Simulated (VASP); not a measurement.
## BeSe: geometry relaxation

System: BeSe (F-43m, 2 atoms in the cell).
Method: Kohn-Sham DFT of a periodic cell, r2SCAN, VASP PAW PBE potentials, recommended, no spin polarisation (VASP 6.6.1).

The structure derives from an entry of the Crystallography Open Database.

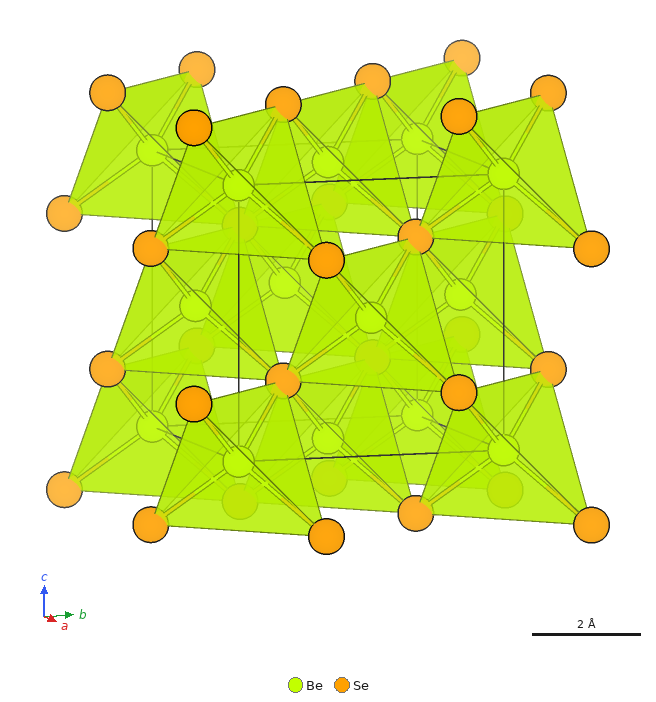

*The structure as given in the input (polyhedral view of the cell 4 times as large as that of the calculation, set on its symmetry axes, seen slightly off an axis; polyhedra are completed across the faces of the cell). An atom can appear more than once, as a periodic image.*

## Results in brief

- outcome: converged
- space group (tolerance 0.01 Å): F-43m (216)
- electrons treated: 8
- free energy: −20.5296 eV
- gap on the k-point mesh: 3.13 eV
- pressure: 0.00 GPa
- final volume: 34.49 Å³
- largest force (length of the vector): under 0.001 eV/Å
- hardware: 1 thread of Intel Xeon (Sapphire Rapids), 360 GiB of memory available, shared host
- wall time: 1.7 min
- peak memory: 0.18 GiB

## INCAR
```
SYSTEM = BeSe
ALGO = Normal ; EDIFF = 1E-7
EDIFFG = -0.01 ; ENCUT = 600
IBRION = 2 ; ISIF = 2
ISMEAR = 0 ; LASPH = .TRUE.
LCHARG = .FALSE. ; LMIXTAU = .TRUE.
LREAL = .FALSE. ; LWAVE = .FALSE.
METAGGA = R2SCAN ; NELM = 80
NSW = 40 ; PREC = Accurate
SIGMA = 0.03
```

## KPOINTS
```
k-points
0
G
  10 10 10
  0 0 0
```

## POSCAR
```
BeSe                                    
1.0
    0.0000000000      2.5836608292      2.5836608292
    2.5836608292      0.0000000000      2.5836608292
    2.5836608292      2.5836608292      0.0000000000
  Be              Se            
     1     1
Direct
     0.0000000000000000    0.0000000000000000    0.0000000000000000
     0.2500000000000000    0.2500000000000000    0.2500000000000000
```

Command:
```bash
cat potpaw_PBE.64/Be/POTCAR potpaw_PBE.64/Se/POTCAR > POTCAR
mpirun -np 1 vasp_std > vasp.out
```

## OSZICAR
```
N       E                     dE             d eps       ncg     rms          rms(c)
DAV:   1     0.141481917758E+02    0.14148E+02   -0.41606E+03   752   0.962E+02
DAV:   2    -0.209076005430E+02   -0.35056E+02   -0.33461E+02  1072   0.128E+02
DAV:   3    -0.218114866825E+02   -0.90389E+00   -0.90389E+00   848   0.276E+01
DAV:   4    -0.218146236632E+02   -0.31370E-02   -0.31370E-02  1200   0.183E+00
DAV:   5    -0.218146245271E+02   -0.86394E-06   -0.86394E-06   888   0.265E-02    0.371E+00
DAV:   6    -0.204525546064E+02    0.13621E+01   -0.36290E-01   880   0.520E+00    0.263E+00
DAV:   7    -0.207528188836E+02   -0.30026E+00   -0.36225E-01   808   0.470E+00    0.270E-01
DAV:   8    -0.204714480250E+02    0.28137E+00   -0.27380E-01   776   0.450E+00    0.457E-01
DAV:   9    -0.204989543874E+02   -0.27506E-01   -0.30564E-03   960   0.583E-01    0.289E-01
DAV:  10    -0.205169019627E+02   -0.17948E-01   -0.31970E-03   768   0.700E-01    0.182E-01
DAV:  11    -0.205279255685E+02   -0.11024E-01   -0.33764E-03   784   0.711E-01    0.494E-02
DAV:  12    -0.205294296900E+02   -0.15041E-02   -0.12805E-03   752   0.438E-01    0.321E-02
DAV:  13    -0.205295067278E+02   -0.77038E-04   -0.19529E-05  1024   0.479E-02    0.281E-02
DAV:  14    -0.205294592086E+02    0.47519E-04   -0.90976E-05   752   0.102E-01    0.162E-02
DAV:  15    -0.205295637296E+02   -0.10452E-03   -0.27342E-05   752   0.583E-02    0.105E-02
DAV:  16    -0.205295661376E+02   -0.24080E-05   -0.23198E-06   816   0.185E-02    0.491E-03
DAV:  17    -0.205295662644E+02   -0.12681E-06   -0.41107E-08   864   0.247E-03    0.432E-03
DAV:  18    -0.205295656300E+02    0.63441E-06   -0.11650E-06   784   0.981E-03    0.453E-04
DAV:  19    -0.205295663200E+02   -0.69003E-06   -0.14225E-07   752   0.557E-03    0.125E-04
DAV:  20    -0.205295662375E+02    0.82526E-07   -0.51442E-09   376   0.934E-04
   1 F= -.20529566E+02 E0= -.20529566E+02  d E =-.205296E+02
```

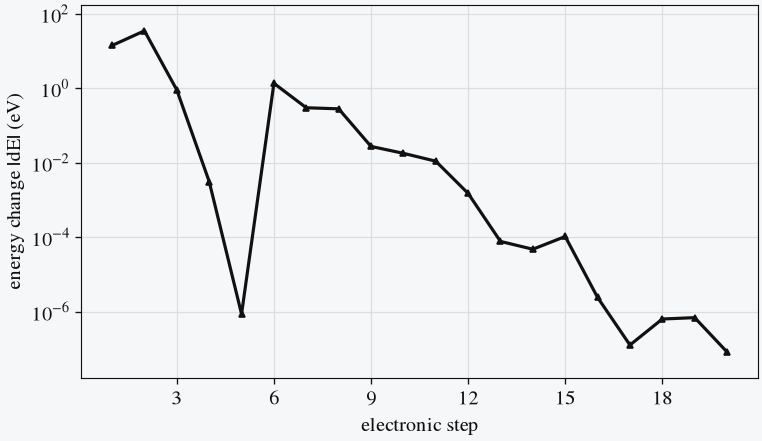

*Convergence of the self-consistent field: energy change |dE| against the electronic step.*

It takes 20 electronic steps. The density is held fixed in the first few steps, and dE rises again when its update begins.

## Parts of OUTCAR
```
SYSTEM = BeSe
   EDIFF = 1E-7
   EDIFFG = -0.01
   ENCUT = 600
   IBRION = 2
   ISIF = 2
   ISMEAR = 0
   LASPH = .TRUE.
   LREAL = .FALSE.
   METAGGA = R2SCAN
   NELM = 80
   NSW = 40
   PREC = Accurate

 ion  position               nearest neighbor table
   1  0.000  0.000  0.000-   2 2.24   2 2.24   2 2.24   2 2.24
   2  0.250  0.250  0.250-   1 2.24   1 2.24   1 2.24   1 2.24

  LATTYP: Found a face centered cubic cell.
 ALAT       =     5.1673216584

  Lattice vectors:

 A1 = (   0.0000000000,   2.5836608292,   2.5836608292)
 A2 = (   2.5836608292,   0.0000000000,   2.5836608292)
 A3 = (   2.5836608292,   2.5836608292,   0.0000000000)

Analysis of symmetry for initial positions (statically):
=====================================================================
 Subroutine PRICEL returns:
 Original cell was already a primitive cell.

 Routine SETGRP: Setting up the symmetry group for a
 face centered cubic supercell.

 Subroutine GETGRP returns: Found 24 space group operations
 (whereof 24 operations were pure point group operations)
 out of a pool of 48 trial point group operations.

The static configuration has the point symmetry T_d .

Analysis of symmetry for dynamics (positions and initial velocities):
=====================================================================
 Subroutine PRICEL returns:
 Original cell was already a primitive cell.

 Routine SETGRP: Setting up the symmetry group for a
 face centered cubic supercell.

 Subroutine GETGRP returns: Found 24 space group operations
 (whereof 24 operations were pure point group operations)
 out of a pool of 48 trial point group operations.

The dynamic configuration has the point symmetry T_d .

 Subroutine INISYM returns: Found 24 space group operations
 (whereof 24 operations are pure point group operations),
 and found     1 'primitive' translations

----------------------------------------------------------------------------------------

                                     Primitive cell

  volume of cell :      34.4934

  direct lattice vectors                    reciprocal lattice vectors
     0.000000000  2.583660829  2.583660829    -0.193523854  0.193523854  0.193523854
     2.583660829  0.000000000  2.583660829     0.193523854 -0.193523854  0.193523854
     2.583660829  2.583660829  0.000000000     0.193523854  0.193523854 -0.193523854

  length of vectors
     3.653848185  3.653848185  3.653848185     0.335193147  0.335193147  0.335193147

  position of ions in fractional coordinates (direct lattice)
     0.000000000  0.000000000  0.000000000
     0.250000000  0.250000000  0.250000000

  ion indices of the primitive-cell ions
   primitive index   ion index
                 1           1
                 2           2

----------------------------------------------------------------------------------------

 KPOINTS: k-points

Automatic generation of k-mesh.
 Grid dimensions read from file:
 generate k-points for:   10   10   10

 Generating k-lattice:

  Cartesian coordinates                     Fractional coordinates (reciprocal lattice)
    -0.019352385  0.019352385  0.019352385     0.100000000  0.000000000  0.000000000
     0.019352385 -0.019352385  0.019352385     0.000000000  0.100000000  0.000000000
     0.019352385  0.019352385 -0.019352385     0.000000000  0.000000000  0.100000000

  Length of vectors
     0.033519315  0.033519315  0.033519315

  Shift w.r.t. Gamma in fractional coordinates (k-lattice)
     0.000000000  0.000000000  0.000000000

 Subroutine IBZKPT returns following result:
 ===========================================

 Found     47 irreducible k-points:

 Following reciprocal coordinates:
            Coordinates               Weight
  0.000000  0.000000  0.000000      1.000000
  0.100000  0.000000  0.000000      8.000000
  0.200000  0.000000  0.000000      8.000000
  0.300000  0.000000  0.000000      8.000000
  0.400000  0.000000  0.000000      8.000000
  0.500000  0.000000  0.000000      4.000000
  0.100000  0.100000  0.000000      6.000000
  0.200000  0.100000  0.000000     24.000000
  0.300000  0.100000  0.000000     24.000000
  0.400000  0.100000  0.000000     24.000000
  0.500000  0.100000  0.000000     24.000000
 -0.400000  0.100000  0.000000     24.000000
 -0.300000  0.100000  0.000000     24.000000
 -0.200000  0.100000  0.000000     24.000000
 -0.100000  0.100000  0.000000     12.000000
  0.200000  0.200000  0.000000      6.000000
  0.300000  0.200000  0.000000     24.000000
  0.400000  0.200000  0.000000     24.000000
  0.500000  0.200000  0.000000     24.000000
 -0.400000  0.200000  0.000000     24.000000
 -0.300000  0.200000  0.000000     24.000000
 -0.200000  0.200000  0.000000     12.000000
  0.300000  0.300000  0.000000      6.000000
  0.400000  0.300000  0.000000     24.000000
 [... further k-points ...]
   k-points           NKPTS =     47   k-points in BZ     NKDIM =     47   number of bands    NBANDS=      8
   number of dos      NEDOS =    301   number of ions     NIONS =      2
   total plane-waves  NPLWV =  27000
   dimension x,y,z NGX =    30 NGY =   30 NGZ =   30
   dimension x,y,z NGXF=    60 NGYF=   60 NGZF=   60
   ions per type =               1   1
   NGX,Y,Z   is equivalent  to a cutoff of  13.65, 13.65, 13.65 a.u.
   NGXF,Y,Z  is equivalent  to a cutoff of  27.30, 27.30, 27.30 a.u.
 SYSTEM =  BeSe
   PREC   = accura    normal or accurate (medium, high low for compatibility)
   ISTART =      0    job   : 0-new  1-cont  2-samecut
   ICHARG =      2    charge: 1-file 2-atom 10-const
   ISPIN  =      1    spin polarized calculation?
   LNONCOLLINEAR =      F non collinear calculations
   LSORBIT =      F    spin-orbit coupling
   LASPH  =      T    aspherical Exc in radial PAW
   ENCUT  =  600.0 eV  44.10 Ry    6.64 a.u.   7.30  7.30  7.30*2*pi/ulx,y,z
   NELM   =     80;   NELMIN=  2; NELMDL= -5     # of ELM steps
   EDIFF  = 0.1E-06   stopping-criterion for ELM
   LREAL  =      F    real-space projection
   EDIFFG = -.1E-01   stopping-criterion for IOM
   NSW    =     40    number of steps for IOM
   IBRION =      2    ionic relax: 0-MD 1-quasi-New 2-CG
   NFREE  =      1    steps in history (QN), initial steepest desc. (CG)
   ISIF   =      2    stress and relaxation
   ISYM   =      2    0-nonsym 1-usesym 2-fastsym
   POTIM  = 0.5000    time-step for ionic-motion
   TEBEG  =    0.0;   TEEND  =   0.0 temperature during run
   PSTRESS=    0.0 pullay stress
   NELECT =       8.0000    total number of electrons
   NUPDOWN=      -1.0000    fix difference up-down
   EMIN   =  10.00;   EMAX   =-10.00  energy-range for DOS
   EFERMI =   0.00;   METHOD = LEGACY
   ISMEAR =     0;   SIGMA  =   0.03  broadening in eV -4-tet -1-fermi 0-gaus
   EFERMI_NEDOS =   21; number of points for ismear=-14 and -15
   IALGO  =     38    algorithm
   IMIX   =      4    mixing-type and parameters
     AMIX     =   0.40;   BMIX     =  1.00
     AMIX_MAG =   1.60;   BMIX_MAG =  1.00
  volume/ion in A,a.u.               =      17.25       116.39
  Fermi-wavevector in a.u.,A,eV,Ry     =   1.005833  1.900749 13.765022  1.011701
  Thomas-Fermi vector in A             =   2.138538
   LORBIT       =      0    0 simple, 1 ext, 2 COOP (PROOUT), +10 PAW based schemes
   METAGGA = R2SCAN    functional components
   LHFCALC =     F    Hartree Fock is set to
   AEXX    =    0.0000 exact exchange contribution
   IVDW    =     0    specifies the selected vdW correction
   LEPSILON=     F    determine dielectric tensor
   LRPA    =     F    only Hartree local field effects (RPA)
 conjugate gradient relaxation of ions
 non-spin polarized calculation
 Gauss-broadening in eV      SIGMA  =   0.03
  energy-cutoff  :      600.00
  volume of cell :       34.49
 maximum number of plane-waves:      1179
 NGX is ok and might be reduce to    30
   NGX = 15   NGY = 15   NGZ = 15

 number of electron       8.0000001 magnetization

 Free energy of the ion-electron system (eV)
  ---------------------------------------------------
  ext. energy  EPLUGINS =         0.00000000
  ---------------------------------------------------
  free energy    TOTEN  =       -20.52956624 eV

  energy without entropy =      -20.52956624  energy(sigma->0) =      -20.52956624

 E-fermi :   3.1763     XC(G=0):  -9.7968     alpha+bet : -9.9146

 val. band max:        2.9854098743   @ k =   0.0000   0.0000   0.0000
 cond. band min:       6.1149850213   @ k =   0.5000   0.5000   0.0000
 fundamental gap:      3.1295751470
 Fermi energy:         3.1763455110

 k-point     1 :       0.0000    0.0000    0.0000
  band No.  band energies     occupation
      1     -11.2568      2.00000
      2       2.9854      2.00000
      3       2.9854      2.00000
      4       2.9854      2.00000
      5       8.0031      0.00000
      6       8.5794      0.00000
      7       8.5794      0.00000
      8       8.5794      0.00000

 k-point     2 :       0.1000    0.0000    0.0000
  band No.  band energies     occupation
      1     -11.1547      2.00000
      2       2.0903      2.00000
      3       2.8477      2.00000
      4       2.8477      2.00000
      5       8.1828      0.00000
      6       8.8182      0.00000
      7       8.8182      0.00000
      8       9.3122      0.00000

 k-point     3 :       0.2000    0.0000    0.0000
  band No.  band energies     occupation
      1     -10.8658      2.00000
      2       0.4094      2.00000
      3       2.5345      2.00000
      4       2.5345      2.00000
      5       8.1192      0.00000
      6       9.3040      0.00000
      7       9.3040      0.00000
      8      11.0902      0.00000

 k-point     4 :       0.3000    0.0000    0.0000
  band No.  band energies     occupation
      1     -10.4527      2.00000
      2      -1.1934      2.00000
      3       2.2127      2.00000
      4       2.2127      2.00000
      5       8.0043      0.00000
      6       9.5848      0.00000
      7       9.5848      0.00000
      8      12.7631      0.00000

 k-point     5 :       0.4000    0.0000    0.0000
  band No.  band energies     occupation
      1     -10.0517      2.00000
      2      -2.3551      2.00000
      3       1.9889      2.00000
      4       1.9889      2.00000
      5       7.9156      0.00000
      6       9.5761      0.00000
      7       9.5761      0.00000
      8      13.6141      0.00000

 [... the levels of 18 k-points are left out ...]

 k-point    24 :       0.4000    0.3000    0.0000
  band No.  band energies     occupation
      1      -9.8635      2.00000
      2      -1.3583      2.00000
      3       0.5044      2.00000
      4       0.7679      2.00000
      5       6.9713      0.00000
      6       8.6381      0.00000
      7      12.9670      0.00000
      8      13.2193      0.00000

 [... further k-points ...]

------------------------ aborting loop because EDIFF is reached ----------------------------------------

  FORCE on cell =-STRESS in cart. coord.  units (eV):
  Direction    XX          YY          ZZ          XY          YZ          ZX
  --------------------------------------------------------------------------------------
  -------------------------------------------------------------------------------------
  Total       -0.0000222     -0.0000222     -0.0000222      0.0000000      0.0000000      0.0000000
  in kB       -0.0010307     -0.0010307     -0.0010307      0.0000000      0.0000000      0.0000000
  external PRESSURE =      -0.0010307 kB  Pullay stress =       0.0000000 kB

 VOLUME and BASIS-vectors are now :
 -----------------------------------------------------------------------------
  energy-cutoff  :      600.00
  volume of cell :       34.49
      direct lattice vectors                 reciprocal lattice vectors
     0.000000000  2.583660829  2.583660829    -0.193523854  0.193523854  0.193523854
     2.583660829  0.000000000  2.583660829     0.193523854 -0.193523854  0.193523854
     2.583660829  2.583660829  0.000000000     0.193523854  0.193523854 -0.193523854

 POSITION                                       TOTAL-FORCE (eV/Angst)
 -----------------------------------------------------------------------------------
      0.00000      0.00000      0.00000        -0.000000      0.000000     -0.000000
      1.29183      1.29183      1.29183         0.000000     -0.000000      0.000000
 -----------------------------------------------------------------------------------
    total drift:                                0.000000      0.000000      0.000000

  FREE ENERGIE OF THE ION-ELECTRON SYSTEM (eV)
  ---------------------------------------------------
  free  energy   TOTEN  =       -20.5295662375 eV

  energy  without entropy=      -20.5295662375  energy(sigma->0) =      -20.52956624

 reached required accuracy - stopping structural energy minimisation
```

## CONTCAR
```
BeSe
   1.00000000000000
     0.0000000000000000    2.5836608291999998    2.5836608291999998
     2.5836608291999998    0.0000000000000000    2.5836608291999998
     2.5836608291999998    2.5836608291999998    0.0000000000000000
  Be              Se
     1     1
Direct
     0.0000000000000000    0.0000000000000000    0.0000000000000000
     0.2500000000000000    0.2500000000000000    0.2500000000000000

  0.00000000E+00  0.00000000E+00  0.00000000E+00
  0.00000000E+00  0.00000000E+00  0.00000000E+00
```
